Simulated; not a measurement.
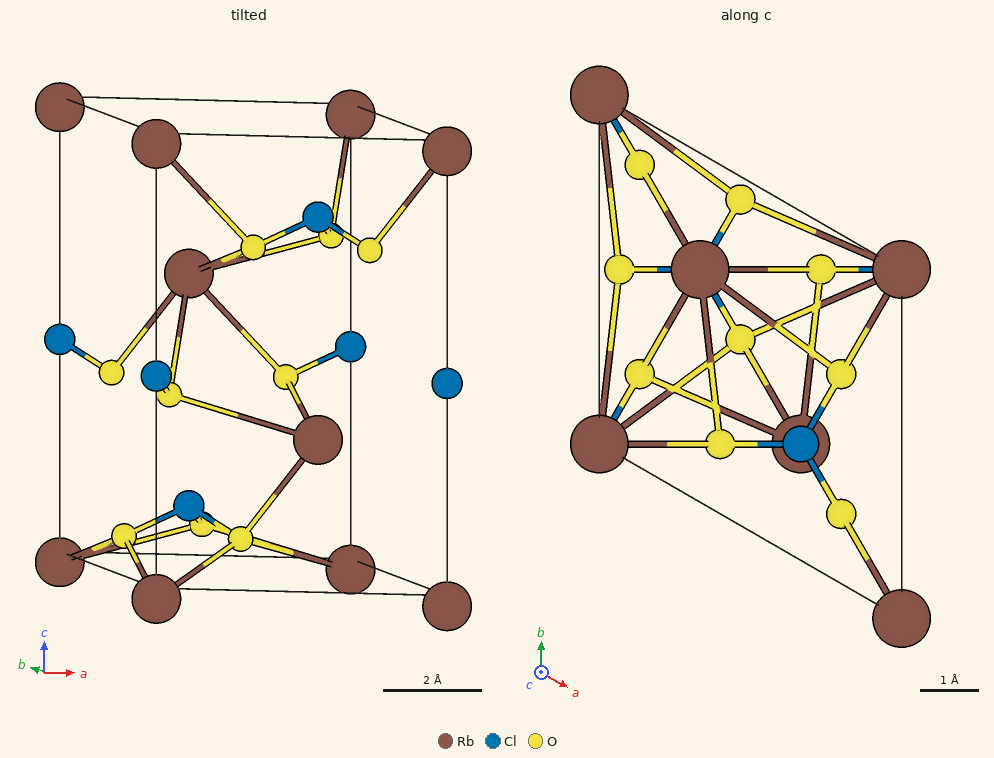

Ball-and-stick drawing of the structure, looking slightly off an axis and along the c axis. One conventional unit cell is framed, with atoms on its boundary repeated.

RbClO3, space group R3m (No. 160), a = 6.065 Å, b = 6.065 Å, c = 9.397 Å, α = 90.00°, β = 90.00°, γ = 120.00°. The structure comes from a structure as deposited in the Crystallography Open Database. Earlier steps of the study may have refined or changed the cell and positions. It was run through an electronic-structure code as a DFT input.

This one geometry was computed with an electronic-structure code (DFT, plane waves, PAW) at four levels of theory: LDA, r2SCAN, PBE and PBE with spin-orbit coupling.

Which level gives the highest pressure at this volume, and what does that say about its equilibrium volume?

Answer. Highest: PBE (0.0 GPa) and PBE with spin-orbit coupling (0.0 GPa), which points to the largest equilibrium volume. Lowest, with the smallest volume: LDA (-4.5 GPa). Levels within 0.5 GPa of each other can't be told apart.

How does the band gap change with the level of theory?

Answer. LDA: a gap of 5.19 eV, direct; PBE with spin-orbit coupling: a gap of 5.30 eV, direct; PBE: a gap of 5.32 eV, direct; r2SCAN: a gap of 5.76 eV, direct.

Collect the results in a table.

Answer.
| level | cutoff (eV) | k-mesh of the run's cell | gap (eV) | pressure (GPa) |
| --- | --- | --- | --- | --- |
| LDA | 420 | 6×6×6 | 5.19 | -4.5 |
| r2SCAN | 500 | 6×6×6 | 5.76 | -2.9 |
| PBE | 420 | 6×6×6 | 5.32 | 0.0 |
| PBE with spin-orbit coupling | 420 | 6×6×6 | 5.30 | 0.0 |

Gaps are taken on the k-mesh, the band path or extra points of each run.

Wall times with 5 atoms in the input: PBE single point with spin-orbit coupling, 43 s; PBE single point, 45 s; LDA single point, 49 s; r2SCAN single point, 65 s. They ran on one thread of Intel Xeon 6975P-C (Granite Rapids). Launch command: `dft run input.yaml --threads 1 --pin off --max-ram 2560MiB --backend cpu --events-out ev --progress --plain --runs-dir out`. Each time covers all that its run computed. The hosts were shared, and the program was a development build.
